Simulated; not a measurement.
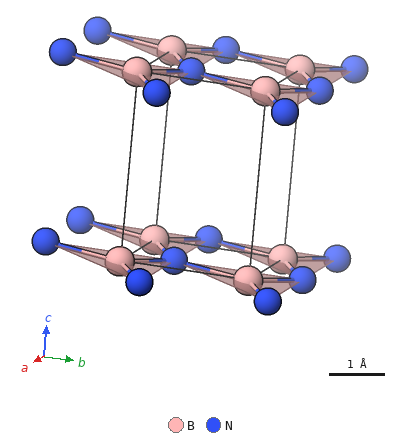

*The structure as given in the input (polyhedral view of the cell of the calculation, seen slightly off an axis; polyhedra are completed across the faces of the cell).*

GW calculation of BN (part 1 of 2)

System: BN (2 atoms in the cell).
Method: G0W0 on r2SCAN, plane waves, PAW, no spin polarisation.

The structure derives from a Materials Project entry. The geometry comes from this level: r2scan-rvv10. It belongs to a series of runs on one base structure; here: frequency model.

**Output**
```
Warning: 1 symmetry operations that the atoms keep within the bar at which the run's group was sought (crystal.symmetry.tolerance 1.0e-5, or twice it) were not taken beside the 1 unitary ones that the detection took (of a slab, those that keep its plane). If the more symmetric cell is meant, write the vectors of crystal.lattice to more decimals, or, with the positions in fractional coordinates, give it by lengths and angles (which lays the cell in the standard orientation, to which the deck's other Cartesian keys then refer), with the lengths that are meant to be equal typed equal, the angles likewise, and each angle that the symmetry fixes typed at its exact value (of a frozen-density pass: in the run whose state it reads). The detection then takes those 1 too, where the atoms keep them as a group. The lattice (crystal.lattice as typed, or as saved on a frozen-density pass laid at its state's geometry) misses each of them by more than the tolerance, the farthest off changing a squared length by the fraction 6.0e-5. The run does not impose them: its cell is that one, or, where this deck is also told that its lattice was moved onto its group, that cell laid onto the operations that were taken. If the cell is strained on purpose, what lies past the tolerance is rightly left out.
Engine: dft, aarch64-unknown-linux-gnu
Pseudopotentials: kind: paw
Pseudopotential: B, paw, valence charge 3, recommended cutoff 500 eV (meta_gga), B.paw
Pseudopotential: N, paw, valence charge 5, recommended cutoff 500 eV (meta_gga), N.paw
Functional definition: r2SCAN
  parameter k0 = 0.174
  parameter k1 = 0.065
  parameter a1 = 4.9479
  exchange = r2scan_x(k0 = k0, k1 = k1, a1 = a1)
  correlation = r2scan_c
Crystal: 2 atoms, lattice volume = 17.613 Å³
Basis set: ecut = 500 eV, 449 PW (Γ), exchange–correlation on 80×80×108 points (64 copies of the dense FFT grid, shifted against one another)
Bands: 8, of which v1, the nominal top of the filled ones, is band 4 counted from 1 (3 counted from 0)
Symmetry: 1 space group operations
Space group: P1 (ITA 1), of the structure as read, at distance tolerance 2.6e-5 Å
k-points: 112 of 216 (time reversal used)
Non-local potential: B, projectors of the file, l = 0: 2, l = 1: 2, l = 2: 1
Non-local potential: N, projectors of the file, l = 0: 2, l = 1: 2, l = 2: 1
PAW form: soft (Blöchl's): semilocal exchange-correlation on the pseudo side does not see the compensation charge
PAW frozen core: B, regenerated for the run's functional (the file was generated under x = pbe(κ = 0.804, μ = 0.2195149727645171), c = pbe(β = 0.06672455060314922))
PAW frozen core: N, regenerated for the run's functional (the file was generated under x = pbe(κ = 0.804, μ = 0.2195149727645171), c = pbe(β = 0.06672455060314922))
PAW one-centre angular grid: B, 302 points (default); XC on 160 Gauss nodes
PAW one-centre angular grid: N, 302 points (default); XC on 160 Gauss nodes
Initial density: superposition of atomic densities (neutral atoms: chi_scale 0, normalization atom), corrected by the library's trained network
Initial wavefunctions: pseudopotential atomic-orbital guess
Functional: x = r2scan, c = r2scan; τ floored in thin density (d = 2e-4 eV/Å³)
SCF iter   1: F=—  HF=-544.054796 eV  |F-HF|=—  |Δ(HF+E_count)|=         —  Δρ=8.67e-3  dr2=9.54e-3  dr2_τ=3.47e-1  ethr=1.77e-3  ⟨swp⟩=4.9  Hψ=5634  notcnv=0  defer=164
preconditioner: auto → none  [insulator: Δε(μ)=4.756 eV  Ē_g=19.874 eV  n_scr=2 (ndim 8)  ℏωp=25.0 eV  f_vac=0.000  ε∞_Penn≈2.6]
SCF iter   2: F=—  HF=-544.120437 eV  |F-HF|=—  |Δ(HF+E_count)|=   6.56e-2  Δρ=5.19e-3  dr2=2.01e-3  dr2_τ=1.57e-4  ethr=1.19e-4  ⟨swp⟩=2.0  Hψ=2474  notcnv=0  defer=214
SCF iter   3: F=—  HF=-544.120326 eV  |F-HF|=—  |Δ(HF+E_count)|=   1.10e-4  Δρ=9.57e-4  dr2=1.16e-4  dr2_τ=5.37e-5  ethr=2.52e-5  ⟨swp⟩=3.1  Hψ=1575  notcnv=0  defer=220
SCF iter   4: F=—  HF=-544.120316 eV  |F-HF|=—  |Δ(HF+E_count)|=   1.05e-5  Δρ=2.84e-4  dr2=1.05e-5  dr2_τ=8.67e-7  ethr=1.45e-6  ⟨swp⟩=2.3  Hψ=1427  notcnv=0  defer=220
SCF iter   5: F=—  HF=-544.120313 eV  |F-HF|=—  |Δ(HF+E_count)|=   2.83e-6  Δρ=9.93e-5  dr2=9.97e-7  dr2_τ=9.60e-8  ethr=1.31e-7  ⟨swp⟩=2.3  Hψ=1339  notcnv=0  defer=6
SCF iter   6: F=—  HF=-544.120313 eV  |F-HF|=—  |Δ(HF+E_count)|=   3.22e-7  Δρ=3.85e-5  dr2=1.72e-7  dr2_τ=4.27e-9  ethr=1.25e-8  ⟨swp⟩=2.0  Hψ=1177  notcnv=0  defer=6
SCF iter   7: F=-544.120313 eV  HF=-544.120313 eV  |F-HF|=2.84e-10  |Δ(HF+E_count)|=   2.01e-8  Δρ=7.25e-6  dr2=6.02e-9  dr2_τ=1.36e-10  ethr=1.25e-9  ⟨swp⟩=4.1  Hψ=3620  notcnv=0
SCF 1 converged in 7 iterations: F = -544.120313 eV  dr2 = 6.02e-9
  greatest PAW one-centre occupation: 0.806 electrons in one spin orbital (limit 2), on the N atom at site 1 (counted from 0), in its partial waves of l = 0
NSCF: frozen V_eff on 112 k-points
G₀W₀ screening: q 1/112
G₀W₀ screening: q 2/112
G₀W₀ screening: q 3/112
G₀W₀ screening: q 4/112 (q-point 5)
G₀W₀ screening: q 5/112 (q-point 6)
G₀W₀ screening: q 6/112 (q-point 7)
G₀W₀ screening: q 7/112 (q-point 8)
G₀W₀ screening: q 8/112 (q-point 9)
G₀W₀ screening: q 9/112 (q-point 10)
G₀W₀ screening: q 10/112 (q-point 11)
G₀W₀ screening: q 11/112 (q-point 12)
G₀W₀ screening: q 12/112 (q-point 13)
G₀W₀ screening: q 13/112 (q-point 14)
G₀W₀ screening: q 14/112 (q-point 15)
G₀W₀ screening: q 15/112 (q-point 16)
G₀W₀ screening: q 16/112 (q-point 18)
G₀W₀ screening: q 17/112 (q-point 19)
G₀W₀ screening: q 18/112 (q-point 21)
G₀W₀ screening: q 19/112 (q-point 22)
G₀W₀ screening: q 20/112 (q-point 23)
G₀W₀ screening: q 21/112 (q-point 24)
G₀W₀ screening: q 22/112 (q-point 25)
G₀W₀ screening: q 23/112 (q-point 26)
G₀W₀ screening: q 24/112 (q-point 27)
G₀W₀ screening: q 25/112 (q-point 28)
G₀W₀ screening: q 26/112 (q-point 29)
G₀W₀ screening: q 27/112 (q-point 30)
G₀W₀ screening: q 28/112 (q-point 31)
G₀W₀ screening: q 29/112 (q-point 32)
G₀W₀ screening: q 30/112 (q-point 33)
G₀W₀ screening: q 31/112 (q-point 34)
G₀W₀ screening: q 32/112 (q-point 35)
G₀W₀ screening: q 33/112 (q-point 36)
G₀W₀ screening: q 34/112 (q-point 37)
G₀W₀ screening: q 35/112 (q-point 38)
G₀W₀ screening: q 36/112 (q-point 39)
G₀W₀ screening: q 37/112 (q-point 40)
G₀W₀ screening: q 38/112 (q-point 41)
G₀W₀ screening: q 39/112 (q-point 42)
G₀W₀ screening: q 40/112 (q-point 43)
G₀W₀ screening: q 41/112 (q-point 44)
G₀W₀ screening: q 42/112 (q-point 45)
G₀W₀ screening: q 43/112 (q-point 46)
G₀W₀ screening: q 44/112 (q-point 47)
G₀W₀ screening: q 45/112 (q-point 48)
G₀W₀ screening: q 46/112 (q-point 49)
G₀W₀ screening: q 47/112 (q-point 50)
G₀W₀ screening: q 48/112 (q-point 51)
G₀W₀ screening: q 49/112 (q-point 52)
G₀W₀ screening: q 50/112 (q-point 53)
G₀W₀ screening: q 51/112 (q-point 54)
G₀W₀ screening: q 52/112 (q-point 55)
G₀W₀ screening: q 53/112 (q-point 56)
G₀W₀ screening: q 54/112 (q-point 57)
G₀W₀ screening: q 55/112 (q-point 58)
G₀W₀ screening: q 56/112 (q-point 59)
G₀W₀ screening: q 57/112 (q-point 60)
G₀W₀ screening: q 58/112 (q-point 61)
G₀W₀ screening: q 59/112 (q-point 62)
G₀W₀ screening: q 60/112 (q-point 63)
G₀W₀ screening: q 61/112 (q-point 64)
G₀W₀ screening: q 62/112 (q-point 65)
G₀W₀ screening: q 63/112 (q-point 66)
G₀W₀ screening: q 64/112 (q-point 67)
G₀W₀ screening: q 65/112 (q-point 68)
G₀W₀ screening: q 66/112 (q-point 69)
G₀W₀ screening: q 67/112 (q-point 70)
G₀W₀ screening: q 68/112 (q-point 71)
G₀W₀ screening: q 69/112 (q-point 72)
G₀W₀ screening: q 70/112 (q-point 73)
G₀W₀ screening: q 71/112 (q-point 74)
G₀W₀ screening: q 72/112 (q-point 75)
G₀W₀ screening: q 73/112 (q-point 76)
G₀W₀ screening: q 74/112 (q-point 77)
G₀W₀ screening: q 75/112 (q-point 78)
G₀W₀ screening: q 76/112 (q-point 79)
G₀W₀ screening: q 77/112 (q-point 80)
G₀W₀ screening: q 78/112 (q-point 81)
G₀W₀ screening: q 79/112 (q-point 82)
G₀W₀ screening: q 80/112 (q-point 83)
G₀W₀ screening: q 81/112 (q-point 84)
G₀W₀ screening: q 82/112 (q-point 85)
G₀W₀ screening: q 83/112 (q-point 86)
G₀W₀ screening: q 84/112 (q-point 87)
G₀W₀ screening: q 85/112 (q-point 88)
G₀W₀ screening: q 86/112 (q-point 89)
G₀W₀ screening: q 87/112 (q-point 90)
G₀W₀ screening: q 88/112 (q-point 91)
G₀W₀ screening: q 89/112 (q-point 92)
G₀W₀ screening: q 90/112 (q-point 94)
G₀W₀ screening: q 91/112 (q-point 95)
G₀W₀ screening: q 92/112 (q-point 97)
G₀W₀ screening: q 93/112 (q-point 98)
G₀W₀ screening: q 94/112 (q-point 99)
G₀W₀ screening: q 95/112 (q-point 100)
G₀W₀ screening: q 96/112 (q-point 101)
G₀W₀ screening: q 97/112 (q-point 102)
G₀W₀ screening: q 98/112 (q-point 103)
G₀W₀ screening: q 99/112 (q-point 104)
G₀W₀ screening: q 100/112 (q-point 105)
G₀W₀ screening: q 101/112 (q-point 106)
G₀W₀ screening: q 102/112 (q-point 107)
G₀W₀ screening: q 103/112 (q-point 108)
G₀W₀ screening: q 104/112 (q-point 110)
G₀W₀ screening: q 105/112 (q-point 111)
G₀W₀ screening: q 106/112 (q-point 4)
G₀W₀ screening: q 107/112 (q-point 17)
G₀W₀ screening: q 108/112 (q-point 20)
G₀W₀ screening: q 109/112 (q-point 93)
G₀W₀ screening: q 110/112 (q-point 96)
G₀W₀ screening: q 111/112 (q-point 109)
G₀W₀ screening: q 112/112
G₀W₀ self-energy: k 1/32
G₀W₀ self-energy: k 2/32
G₀W₀ self-energy: k 3/32
G₀W₀ self-energy: k 4/32
G₀W₀ self-energy: k 5/32
G₀W₀ self-energy: k 6/32
G₀W₀ self-energy: k 7/32
G₀W₀ self-energy: k 8/32
G₀W₀ self-energy: k 9/32
G₀W₀ self-energy: k 10/32
G₀W₀ self-energy: k 11/32
G₀W₀ self-energy: k 12/32
G₀W₀ self-energy: k 13/32
G₀W₀ self-energy: k 14/32
G₀W₀ self-energy: k 15/32
G₀W₀ self-energy: k 16/32
G₀W₀ self-energy: k 17/32
G₀W₀ self-energy: k 18/32
G₀W₀ self-energy: k 19/32
G₀W₀ self-energy: k 20/32
G₀W₀ self-energy: k 21/32
G₀W₀ self-energy: k 22/32
G₀W₀ self-energy: k 23/32
G₀W₀ self-energy: k 24/32
G₀W₀ self-energy: k 25/32
G₀W₀ self-energy: k 26/32
G₀W₀ self-energy: k 27/32
G₀W₀ self-energy: k 28/32
G₀W₀ self-energy: k 29/32
G₀W₀ self-energy: k 30/32
G₀W₀ self-energy: k 31/32
G₀W₀ self-energy: k 32/32
G₀W₀ self-energy: k 33/38
G₀W₀ self-energy: k 34/38
G₀W₀ self-energy: k 35/38
G₀W₀ self-energy: k 36/38
G₀W₀ self-energy: k 37/38
G₀W₀ self-energy: k 38/38
NSCF: frozen V_eff on 1 k-points
NSCF: frozen V_eff on 1 k-points
NSCF: frozen V_eff on 1 k-points
SCF converged after 7 iterations
Free energy (F): -544.120313 eV
Harris-Foulkes:  -544.120313 eV  (|F-HF|=2.84e-10)
Internal energy: -544.120313 eV  (E = F + TS)
E sigma→0 (E₀):  -544.120313 eV
Fermi energy:    4.688292 eV
--- Per-component energies (eV) ---
  E_band       = -22.030370
  E_kinetic    = 183.807469
  E_local      = -336.148503  (includes V_loc(G=0)·N_el)
  E_nonlocal   = 57.082360
  E_hartree    = 107.914595
  E_xc         = -91.071282
  E_vxc        = -126.274278  (∫ρ·V_xc dr)
  E_paw        = -209.847946  (= ΣΔE_a)
  E_vpaw       = -23.535303  (= ΣTr[D̂ρ^β])
  E_aug_tail   = 0.000021  (compensation charges beyond the density's cutoff)
  E_vtau       = 7.209292  (kinetic-family band-sum trace: ∫τ·v_τ [+ j·A + Jᵃ·Aᵃ] dr)
  E_ewald      = -255.809020
  E_core_change = -0.048007  (= ΣΔE_core)
  E_smearing   = -0.000000  (= −TS)
  E_closure    = 0.000000  (closes the sum)
  Σ components = -544.120313   (vs F -544.120313, Δ=0.00e0)
--- Band table (eV; the first three rows and the last of 112) ---
  k-point 0: bands = ["-14.1232", "0.6039", "3.4045", "3.4045", "10.4992", "17.2416", "17.2427", "19.1521"]
  k-point 1: bands = ["-14.0435", "-0.1098", "3.3979", "3.3980", "11.8062", "17.2173", "17.2177", "18.9463"]
  k-point 2: bands = ["-13.8760", "-1.2710", "3.3846", "3.3851", "14.4477", "17.1666", "17.1675", "18.4574"]
  k-point 111: bands = ["-10.7207", "-4.4482", "0.4236", "3.4412", "9.4205", "15.3135", "20.1352", "23.9342"]
```

The run behind this (2 atoms in its input) took 1.8 min (wall time) on 2 threads of Arm Neoverse V2, with a peak memory of 0.44 GiB. Launch command: `dft run input.yaml --threads 2 --pin off --max-ram 3686MiB --backend cpu --events-out ev --progress --plain --runs-dir out`. The host was shared with other jobs. The program was a development build.
